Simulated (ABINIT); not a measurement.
The ABINIT input:

```
ndtset 2

pp_dirpath "./"
pseudos "Te.LDA_PW-JTH.xml, Mg.LDA_PW-JTH.xml"

acell 4.2036016329 4.2036016329 4.2036016329 Angstrom
rprim
     0.0000000000     0.7071067812     0.7071067812
     0.7071067812     0.0000000000     0.7071067812
     0.7071067812     0.7071067812     0.0000000000
ntypat 2
znucl 52 12
natom 2
typat 1 2
xred
     0.5000000000     0.5000000000     0.5000000000
     0.0000000000     0.0000000000     0.0000000000

ecut 19.0
pawecutdg 38.0

ixc 7

occopt 3
tsmear 0.00183747

nstep 100

iomode 3
prtwf 0
prteig 0
prtebands 0
prtden1 1

kptopt1 1
ngkpt1 8 8 8
nshiftk1 1
shiftk1 0.0 0.0 0.0
nband1 12
tolvrs1 1.0e-9

iscf2 -2
getden2 1
nband2 18
nbdbuf2 4
tolwfr2 1.0e-11
kptopt2 -9
ndivsm2 6
prteig2 1
prtvol2 -3
kptbounds2
     0.0000000000     0.0000000000     0.0000000000
     0.5000000000     0.0000000000     0.5000000000
     0.5000000000     0.2500000000     0.7500000000
     0.3750000000     0.3750000000     0.7500000000
     0.0000000000     0.0000000000     0.0000000000
     0.5000000000     0.5000000000     0.5000000000
     0.6250000000     0.2500000000     0.6250000000
     0.5000000000     0.2500000000     0.7500000000
     0.5000000000     0.5000000000     0.5000000000
     0.3750000000     0.3750000000     0.7500000000
```

System: rocksalt MgTe, space group Fm-3m (No. 225), 2 atoms in the primitive cell.

Method: LDA, JTH PAW LDA v2.0, no spin polarisation, no spin-orbit coupling, 8×8×8 k mesh, 517 eV cutoff (ABINIT 10.8.3 (patched build)).

Predict the main features of the band structure. The path is Γ–X–W–K–Γ–L–U–W–L–K.

The material is gapped. The gap along this path is 0.31 eV and indirect, from the valence-band top between K and Γ to the conduction-band bottom at X; the smallest direct gap is 2.00 eV, at Γ. At Γ the top valence band lies only 0.01 eV lower. The top valence band spans 2.8 eV and the lowest conduction band 4.0 eV. The direct gaps are 3.09 eV at K, 3.60 eV at L and 5.95 eV at W.

Spin-orbit coupling is left out, which matters for Te and can close so small a gap. LDA, GGA and most meta-GGA functionals understate gaps. The usual form of MgTe is wurtzite or NiAs-type.

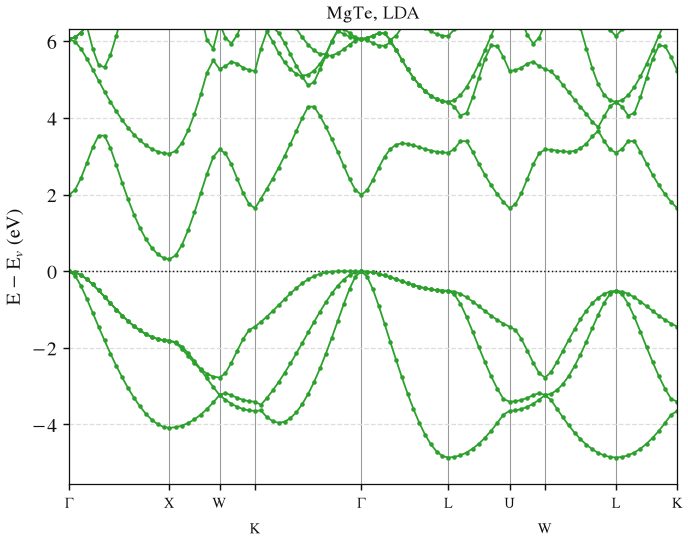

Band structure. Energies are counted from the top of the valence band. The path runs straight from each named point to the next.

Run time: the LDA band structure behind this (2 atoms in its input) took 45 s of wall time on one thread of Arm Neoverse V2. The command was `abinit run.abi > log 2>&1`. The host was shared with other jobs.
